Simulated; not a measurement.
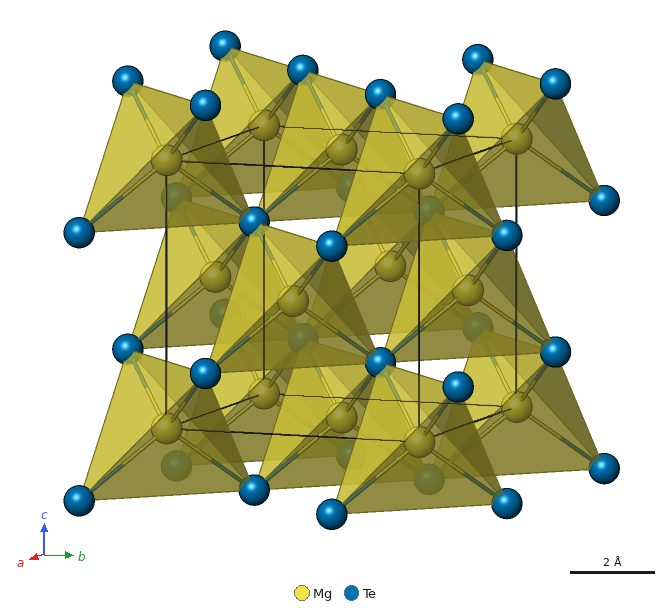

Shown here is a polyhedral view of the crystal, taken slightly off an axis. Atoms at the boundary of the conventional unit cell (the box) are drawn once for each face, edge or corner they touch. A few atoms beyond the faces are included.

MgTe, zinc blende (sphalerite type), space group F-43m (No. 216), a = 6.466 Å, b = 6.466 Å, c = 6.466 Å, α = 90.00°, β = 90.00°, γ = 90.00°. The model was built from a structure listed in the Materials Project. Earlier steps of the study may have refined or changed the cell and positions. It went into a calculation with the program.

This one geometry was computed with an electronic-structure code (DFT, plane waves, PAW) at six levels of theory: HSE06, PBE with spin-orbit coupling, Hartree-Fock, r2SCAN, LDA and dielectric-dependent PBE0 (fraction 1/eps_inf of PBE). It was relaxed beforehand with r2SCAN.

Q: Which level gives the highest pressure at this volume, and what does that say about its equilibrium volume?

A: Highest: Hartree-Fock (2.1 GPa), which points to the largest equilibrium volume. Lowest, with the smallest volume: LDA (-1.6 GPa). Levels within 0.5 GPa of each other can't be told apart.

Q: How does the band gap change with the level of theory?

A: PBE with spin-orbit coupling: a gap of 2.15 eV, direct; LDA: a gap of 2.18 eV, direct; r2SCAN: a gap of 3.10 eV, direct; HSE06: a gap of 3.27 eV, direct; dielectric-dependent PBE0 (fraction 1/eps_inf of PBE): a gap of 3.48 eV, direct; Hartree-Fock: a gap of 8.77 eV, indirect.

Q: Collect the results in a table.

A:
| level | cutoff (eV) | k-mesh of the run's cell | gap (eV) | pressure (GPa) |
| --- | --- | --- | --- | --- |
| HSE06 | 420 | 6×6×6 | 3.27 | 0.0 |
| PBE with spin-orbit coupling | 420 | 8×8×8 | 2.15 | 0.7 |
| Hartree-Fock | 420 | 6×6×6 | 8.77 | 2.1 |
| r2SCAN | 500 | 8×8×8 | 3.10 | 0.0 |
| LDA | 420 | 8×8×8 | 2.18 | -1.6 |
| dielectric-dependent PBE0 (fraction 1/eps_inf of PBE) | 420 | 6×6×6 | 3.48 | 0.1 |

Gaps are taken on the k-mesh or band path of each run.

Cost: 6 timed runs behind this (inputs of 2 atoms) took 1.7 s to 2.3 min of wall time each (median 72 s), on 2 threads of Arm Neoverse N1 or Arm Neoverse V2. Among them: LDA single point, 1.7 s; r2SCAN single point, 11 s; HSE06 single point, 2 min. Launch command: `dft run input.yaml --threads 2 --pin off --max-ram 2211MiB --backend cpu --events-out ev --progress --plain --runs-dir out`. The times give a sense of scale, and aren't a controlled comparison. The hosts were shared, so the times are rough. The program was a development build.
